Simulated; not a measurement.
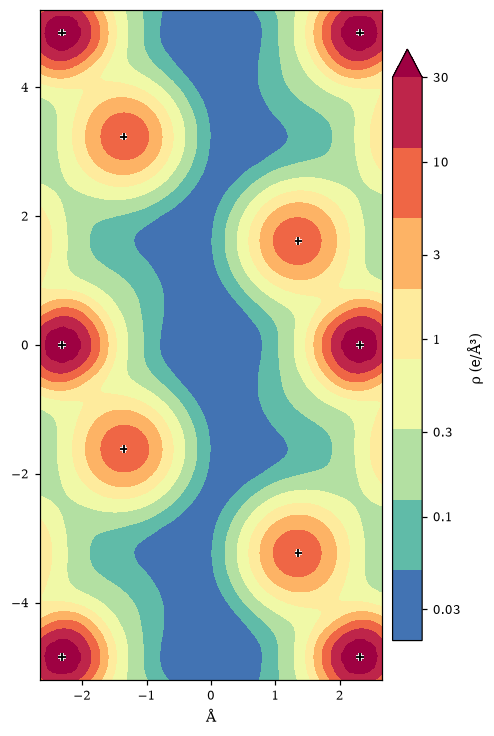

The valence electron density on a plane through atoms (crosses mark nuclei in the plane).

All numbers below come from an electronic-structure code, Kohn-Sham DFT of a periodic cell, PBEsol, built-in PAW.

Candidates:
A. Rh, a = 3.80 Å, b = 3.80 Å, c = 3.80 Å, α = 90.00°, β = 90.00°, γ = 90.00°. Space group Fm-3m; computed pressure about −5 GPa in this cell.
B. NiO2, a = 2.80 Å, b = 2.80 Å, c = 4.62 Å, α = 90.00°, β = 90.00°, γ = 120.00°. Space group P-3m1; a cell that goes back to a database of computed crystals (as listed there, or changed since), not necessarily the ambient phase; not relaxed (largest force 0.5 eV/Å); computed pressure about −5 GPa in this cell; the program warned that a starting moment wasn't kept; spin-polarised, but the moments vanished.
C. In2Ag, a = 6.85 Å, b = 6.85 Å, c = 5.56 Å, α = 90.00°, β = 90.00°, γ = 90.00°. Space group I4/mcm.

> Which system is this?

Candidate B: NiO2 on the (110) plane of the conventional cell, which holds Ni and O. Ni–O (1.88 Å): ρ at the midpoint is about 0.82 e/Å³.

Cost: 3 timed runs behind this took 1.1 to 30 s of wall time each, on 2 threads of various Arm Neoverse and Intel Xeon processors. Of these: PBEsol cell relaxation (6 atoms), 18 s; PBEsol band structure (3 atoms), 30 s. The times give a sense of scale, and aren't a controlled comparison. The hosts were shared with other jobs. The program was a development build.
